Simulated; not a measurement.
# Two runs on TiSi

System: TiSi (Amm2, 2 atoms in the cell).
Method of run 1: DFT, PBE, PAW with the program's default frozen-core files, scalar-relativistic, spin-polarised.

The structure derives from a Materials Project entry. Text and figures count atoms from 1; the logs count them from 0 in places.

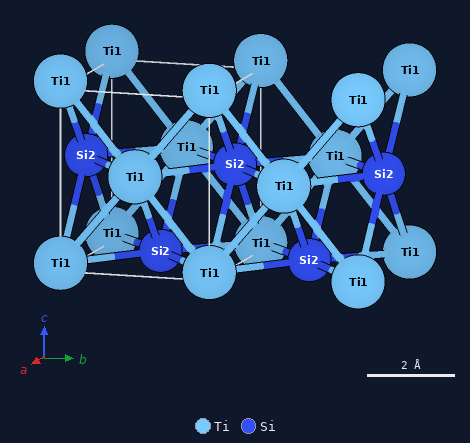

The structure (ball-and-stick view of the cell 2 times as large as that of the calculation, set on its symmetry axes, repeated 1 × 2 × 1, seen slightly off an axis; atoms are numbered from 1 in the order of the input).

## Input file, run 1
```yaml
crystal:
  lattice:
    - [3.798949, 0.0, 0.0]
    - [0.0, 1.806697, 2.139481]
    - [0.0, -1.806697, 2.139481]
  atoms:
    - { symbol: Ti, position: [0.0, 0.044836, 0.044836], spin: 1.4 }
    - { symbol: Si, position: [0.5, 0.556664, 0.556664] }
magnetization:
  spin_polarized: true
  initial_magnetization: 1.4
  spin_locking: { lock_magnetization: hard }
kpoints:
  mp_grid: { grid: [8, 10, 10] }
scf:
  occupations: { method: fermi_dirac, width: 0.05 }
  lower_state_search: "off"
hamiltonian:
  xc: pbe
  pseudopotentials: { kind: paw }
output:
  forces: true
  stress: true
  eigenvalues: true
```

Launched with:
```bash
dft run input.yaml --threads 1 --pin off --max-ram 3072MiB --backend cpu --events-out ev --progress --plain --runs-dir out
```

Hardware: 1 thread of Arm Neoverse V1, 24 GiB of memory available, shared host.

## Output, shortened to warnings, some set-up lines, iterations and results (run 1)
```
Warning: output.stress: scf.convergence.dr2_threshold = 1e-7 eV (the SCF's general default) is looser than the 2e-10 eV advised for a printed stress (1e-10 eV for each atom of the cell: 2). What an SCF threshold leaves in a stress goes as its square root, and in the free energy as the threshold itself, and one threshold admits the most on a small cell: of the crystals measured, under no hybrid …
Basis set: ecut = 420 eV, 573 PW (Γ), exchange–correlation on 54×40×40 points (8 copies of the dense FFT grid, shifted against one another)
Symmetry: 4 space group operations
k-points: 155 of 800 (time reversal used)
Initial density: superposition of atomic densities (chi_scale 0.1, normalization cell)
[...]
SCF iter   1: F=—  HF=-3136.069008 eV  |F-HF|=—  |Δ(HF+E_count)|=         —  Δρ=4.18e-2 (↑4.18e-2 ↓2.41e-2)  dr2=3.05e-1  dr2_m=2.38e-1  M=1.400 μB ∫|m|=1.400 μB  β_m=0.30  …
SCF iter   2: F=—  HF=-3136.084579 eV  |F-HF|=—  |Δ(HF+E_count)|=   1.56e-2  Δρ=2.84e-2 (↑2.84e-2 ↓1.93e-2)  dr2=1.67e-1  dr2_m=1.20e-1  M=1.400 μB ∫|m|=1.400 μB  β_m=0.65  …
SCF iter   3: F=—  HF=-3136.166989 eV  |F-HF|=—  |Δ(HF+E_count)|=   8.24e-2  Δρ=1.50e-2 (↑1.50e-2 ↓8.85e-3)  dr2=2.93e-1  dr2_m=4.49e-3  M=1.400 μB ∫|m|=1.400 μB  β_m=0.46  …
SCF iter   4: F=—  HF=-3136.108881 eV  |F-HF|=—  |Δ(HF+E_count)|=   5.81e-2  Δρ=1.87e-3 (↑1.87e-3 ↓1.68e-3)  dr2=1.46e-3  dr2_m=2.95e-4  M=1.400 μB ∫|m|=1.401 μB  β_m=0.63  …
SCF iter   5: F=—  HF=-3136.109302 eV  |F-HF|=—  |Δ(HF+E_count)|=   4.21e-4  Δρ=4.98e-4 (↑4.98e-4 ↓4.61e-4)  dr2=1.62e-5  dr2_m=5.58e-5  M=1.400 μB ∫|m|=1.402 μB  β_m=0.82  …
SCF iter   6: F=—  HF=-3136.109444 eV  |F-HF|=—  |Δ(HF+E_count)|=   1.42e-4  Δρ=2.44e-4 (↑2.44e-4 ↓1.72e-4)  dr2=1.28e-5  dr2_m=8.79e-6  M=1.400 μB ∫|m|=1.402 μB  β_m=0.87  …
SCF iter   7: F=—  HF=-3136.109459 eV  |F-HF|=—  |Δ(HF+E_count)|=   1.43e-5  Δρ=5.94e-5 (↑5.94e-5 ↓5.90e-5)  dr2=1.89e-6  dr2_m=5.37e-7  M=1.400 μB ∫|m|=1.402 μB  β_m=0.87  …
SCF iter   8: F=—  HF=-3136.109460 eV  |F-HF|=—  |Δ(HF+E_count)|=   1.43e-6  Δρ=1.79e-5 (↑1.07e-5 ↓1.79e-5)  dr2=1.64e-7  dr2_m=3.24e-8  M=1.400 μB ∫|m|=1.402 μB  β_m=0.93  …
SCF iter   9: F=-3136.109460 eV  HF=-3136.109460 eV  |F-HF|=2.24e-10  |Δ(HF+E_count)|=   8.91e-8  Δρ=2.20e-6 (↑2.14e-6 ↓2.20e-6)  dr2=2.38e-9  dr2_m=7.59e-10  M=1.400 μB …
SCF 1 converged in 9 iterations: F = -3136.109460 eV  dr2 = 2.38e-9
SCF converged after 9 iterations
Stability checked in part: among states of this total moment the steps that led to this state did not find it unstable. No probe was made; neither looks for a lower state of another moment (fixed_total_moment; see scf.lower_state_search)
Magnetization: 1.4000 μB (8.7000 up, 7.3000 down)
Absolute magnetization: 1.4022 μB (∫|ρ↑−ρ↓|, with the PAW one-centre terms)
Spin contamination: 0.0065 ħ² per cell (⟨S²⟩ above its minimum at these occupations)
Per-site moments (μB) at R_I (Å): [(0.9267998403674341, 1.0815620173594205), (0.06978251322183665, 1.0815620173594205)]
Free energy (F): -3136.109460 eV
Harris-Foulkes:  -3136.109460 eV  (|F-HF|=2.24e-10)
Internal energy: -3136.096517 eV  (E = F + TS)
E sigma→0 (E₀):  -3136.102988 eV
Entropy (-TS):   -0.012944 eV (-6.472 meV/atom)
Fermi energy:    13.428986 (↑ 13.970200, ↓ 12.887773) eV
--- Per-component energies (eV) ---
  E_band       = -128.259959
  E_kinetic    = 317.456418
  E_local      = -961.548305  (includes V_loc(G=0)·N_el)
  E_nonlocal   = 34.562957
  E_hartree    = 413.783924
  E_xc         = -154.823171
  E_vxc        = -171.642382  (∫ρ·V_xc dr)
  E_paw        = -1561.171772  (= ΣΔE_a)
  E_vpaw       = -174.657313  (= ΣTr[D̂ρ^β])
  E_aug_tail   = 0.000140  (compensation charges beyond the density's cutoff)
  E_ewald      = -1224.356707
  E_smearing   = -0.012944  (= −TS)
  E_closure    = -0.000000  (closes the sum)
  Σ components = -3136.109460   (vs F -3136.109460, Δ=0.00e0)
--- Forces (eV/Å), atoms counted from 1 ---
  atom   1  Ti    -0.00000000    -0.00000000     0.05178186
  atom   2  Si     0.00000000    -0.00000000    -0.05177764
  max |Σ_I F_I| component: 4.21e-6 eV/Å
--- Stress (GPa, compression-positive) ---
        3.093320      -0.000000      -0.000000
       -0.000000       5.508114       0.000000
       -0.000000       0.000000       3.239797
  P = ⅓ Tr σ = 3.9471 GPa (39.471 kbar)
```

The input of run 2 differs as follows (lines with − go, lines with + come):
```diff
-  occupations: { method: fermi_dirac, width: 0.05 }
+  occupations: { method: tetrahedron }
```

Predict how the results change.

The total moment is fixed by the input in run 1 and run 2, so the state need not be the lowest. The energy of run 2 (smearing taken to zero) is 1.4 meV per atom higher, which measures how much it depends on this numerical setting. The number of SCF iterations is the same.

## Output, shortened to warnings, some set-up lines, iterations and results (run 2)
```
Warning: output.forces, output.stress, relax.cell or npt_langevin: where a Kohn–Sham band that disperses or a degenerate level is filled in part under the method tetrahedron, the forces or the stress that this run publishes need not agree with its energy (scf.occupations.method in the input reference, under Limitations); prefer a smearing scheme for the forces or the stress
Warning: output.stress: scf.convergence.dr2_threshold = 1e-7 eV (the SCF's general default) is looser than the 2e-10 eV advised for a printed stress (1e-10 eV for each atom of the cell: 2). What an SCF threshold leaves in a stress goes as its square root, and in the free energy as the threshold itself, and one threshold admits the most on a small cell: of the crystals measured, under no hybrid …
Basis set: ecut = 420 eV, 573 PW (Γ), exchange–correlation on 54×40×40 points (8 copies of the dense FFT grid, shifted against one another)
Symmetry: 4 space group operations
k-points: 155 of 800 (time reversal used)
Initial density: superposition of atomic densities (chi_scale 0.1, normalization cell)
[...]
SCF iter   1: F=—  HF=-3136.060557 eV  |F-HF|=—  |Δ(HF+E_count)|=         —  Δρ=4.21e-2 (↑4.21e-2 ↓2.41e-2)  dr2=3.09e-1  dr2_m=2.40e-1  M=1.400 μB ∫|m|=1.400 μB  β_m=0.30  …
SCF iter   2: F=—  HF=-3136.075946 eV  |F-HF|=—  |Δ(HF+E_count)|=   1.54e-2  Δρ=2.86e-2 (↑2.86e-2 ↓1.93e-2)  dr2=1.67e-1  dr2_m=1.21e-1  M=1.400 μB ∫|m|=1.400 μB  β_m=0.65  …
SCF iter   3: F=—  HF=-3136.160363 eV  |F-HF|=—  |Δ(HF+E_count)|=   8.44e-2  Δρ=1.55e-2 (↑1.55e-2 ↓9.41e-3)  dr2=3.19e-1  dr2_m=4.59e-3  M=1.400 μB ∫|m|=1.400 μB  β_m=0.46  …
SCF iter   4: F=—  HF=-3136.099850 eV  |F-HF|=—  |Δ(HF+E_count)|=   6.05e-2  Δρ=1.89e-3 (↑1.89e-3 ↓1.68e-3)  dr2=1.49e-3  dr2_m=2.82e-4  M=1.400 μB ∫|m|=1.401 μB  β_m=0.63  …
SCF iter   5: F=—  HF=-3136.100030 eV  |F-HF|=—  |Δ(HF+E_count)|=   1.80e-4  Δρ=4.93e-4 (↑4.93e-4 ↓4.47e-4)  dr2=1.61e-5  dr2_m=5.37e-5  M=1.400 μB ∫|m|=1.402 μB  β_m=0.82  …
SCF iter   6: F=—  HF=-3136.100123 eV  |F-HF|=—  |Δ(HF+E_count)|=   9.29e-5  Δρ=2.50e-4 (↑2.50e-4 ↓1.76e-4)  dr2=1.39e-5  dr2_m=9.13e-6  M=1.400 μB ∫|m|=1.402 μB  β_m=0.86  …
SCF iter   7: F=—  HF=-3136.100125 eV  |F-HF|=—  |Δ(HF+E_count)|=   1.78e-6  Δρ=6.48e-5 (↑5.97e-5 ↓6.48e-5)  dr2=2.03e-6  dr2_m=6.28e-7  M=1.400 μB ∫|m|=1.402 μB  β_m=0.87  …
SCF iter   8: F=—  HF=-3136.100119 eV  |F-HF|=—  |Δ(HF+E_count)|=   5.47e-6  Δρ=1.99e-5 (↑1.16e-5 ↓1.99e-5)  dr2=2.12e-7  dr2_m=3.76e-8  M=1.400 μB ∫|m|=1.402 μB  β_m=0.94  …
SCF iter   9: F=-3136.100119 eV  HF=-3136.100119 eV  |F-HF|=3.92e-10  |Δ(HF+E_count)|=   2.21e-7  Δρ=2.34e-6 (↑2.22e-6 ↓2.34e-6)  dr2=2.71e-9  dr2_m=8.49e-10  M=1.400 μB …
SCF 1 converged in 9 iterations: F = -3136.100119 eV  dr2 = 2.71e-9
this state was not tested for a lower state beside it, because cold or Methfessel-Paxton smearing, or corrected tetrahedra, fill the levels in a way that the test cannot read (fill_not_monotonic; see scf.lower_state_search)
SCF converged after 9 iterations
Magnetization: 1.4000 μB (8.7000 up, 7.3000 down)
Absolute magnetization: 1.4026 μB (∫|ρ↑−ρ↓|, with the PAW one-centre terms)
Spin contamination: 0.0067 ħ² per cell (⟨S²⟩ above its minimum at these occupations)
Per-site moments (μB) at R_I (Å): [(0.9252868509084304, 1.0815620173594205), (0.0689654900272891, 1.0815620173594205)]
Free energy (F): -3136.100119 eV
Harris-Foulkes:  -3136.100119 eV  (|F-HF|=3.92e-10)
Internal energy: -3136.100048 eV  (E = F + TS)
E sigma→0 (E₀):  -3136.100119 eV
Entropy (-TS):   -0.000071 eV (-0.036 meV/atom)
Fermi energy:    13.438703 (↑ 13.980908, ↓ 12.896498) eV
--- Per-component energies (eV) ---
  E_band       = -128.360323
  E_kinetic    = 317.440435
  E_local      = -961.415101  (includes V_loc(G=0)·N_el)
  E_nonlocal   = 34.537847
  E_hartree    = 413.676810
  E_xc         = -154.827114
  E_vxc        = -171.647026  (∫ρ·V_xc dr)
  E_paw        = -1561.156358  (= ΣΔE_a)
  E_vpaw       = -174.630778  (= ΣTr[D̂ρ^β])
  E_aug_tail   = 0.000140  (compensation charges beyond the density's cutoff)
  E_ewald      = -1224.356707
  E_smearing   = -0.000071  (= −TS)
  E_closure    = 0.000000  (closes the sum)
  Σ components = -3136.100119   (vs F -3136.100119, Δ=0.00e0)
--- Forces (eV/Å), atoms counted from 1 ---
  atom   1  Ti    -0.00000000     0.00000000     0.04675068
  atom   2  Si     0.00000000    -0.00000000    -0.04674681
  max |Σ_I F_I| component: 3.87e-6 eV/Å
--- Stress (GPa, compression-positive) ---
        2.986206      -0.000000      -0.000000
       -0.000000       5.158911       0.000000
       -0.000000       0.000000       3.766414
  P = ⅓ Tr σ = 3.9705 GPa (39.705 kbar)
```

## The two runs side by side

| quantity | run 1 | run 2 |
| --- | --- | --- |
| outcome | converged | converged |
| free energy per atom (eV) | −1568.0547 | −1568.0501 |
| energy per atom, smearing taken to zero (eV) | −1568.0515 | −1568.0501 |
| net moment of the cell (μB) | 1.40 | 1.40 |
| absolute moment of the cell (μB) | 1.40 | 1.40 |
| pressure (GPa) | 3.95 | 3.97 |
| largest force (eV/Å) | 0.052 | 0.047 |
| SCF iterations | 9 | 9 |
| irreducible k-points | 155 | 155 |
| plane waves at Γ | 573 | 573 |
| wall time (shared host) | 15 s | 15 s |

For run 1: Warnings: the SCF threshold is looser than advised for the printed stress. For run 2: Warnings: no lower state was ruled out; the SCF threshold is looser than advised for the printed stress; forces and stress from tetrahedron occupations may miss the slope of the energy.
